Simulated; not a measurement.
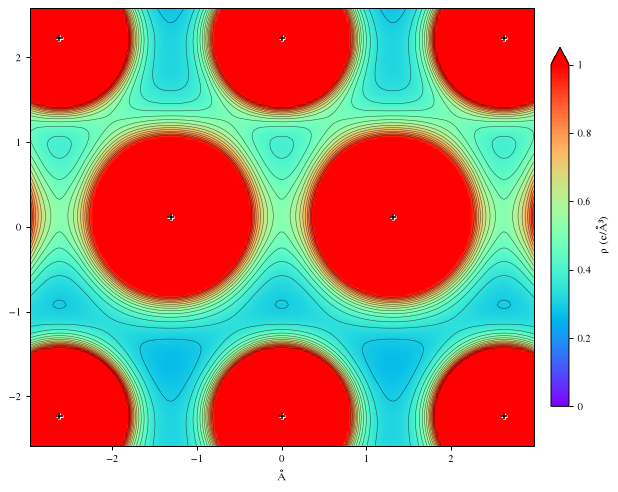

The valence pseudo-density on a plane through atoms (crosses mark nuclei in the plane).

The calculation used an electronic-structure code, DFT PBEsol, scalar-relativistic, plane waves, PAW.

Candidates:
A. MnIr, a = 2.62 Å, b = 2.62 Å, c = 3.61 Å, α = 90.00°, β = 90.00°, γ = 90.00°. Space group P4mm; not relaxed (largest force 0.9 eV/Å); spin-polarised.
B. Rb₂Ni₃S₄, a = 5.67 Å, b = 9.70 Å, c = 12.47 Å, α = 90.00°, β = 90.00°, γ = 90.00°. Space group Fmmm; a structure from a database of computed crystals, not necessarily the ambient phase; changed on purpose from its base cell (volume × 0.88, shape and atoms relaxed); computed pressure about 5 GPa in this cell; computed without spin polarisation.
C. CaFe₂P₂, a = 3.82 Å, b = 3.82 Å, c = 10.42 Å, α = 90.00°, β = 90.00°, γ = 90.00°. Space group I4/mmm; changed on purpose from its base cell (volume × 1.10, shape and atoms relaxed); computed pressure about −6 GPa in this cell; computed without spin polarisation.

Q: Which system is this?

A: Candidate A: MnIr on the (011) plane of the conventional cell, which holds Mn and Ir. Mn–Ir (2.49 Å): ρ is about 0.53 e/Å³ halfway. Mn–Mn (2.62 Å): ρ is about 0.31 e/Å³ halfway.

Wall-clock times: PBEsol single point (2 atoms), 25 s on 2 threads of AMD EPYC 9R45 (Zen 5); PBEsol fixed-volume relaxation (2 runs, 5 to 9 atoms), 50 to 66 s each on 2 threads of Intel Xeon Platinum 8488C (Sapphire Rapids). The times give a sense of scale, and aren't a controlled comparison. The hosts were shared, and the program was a development build.
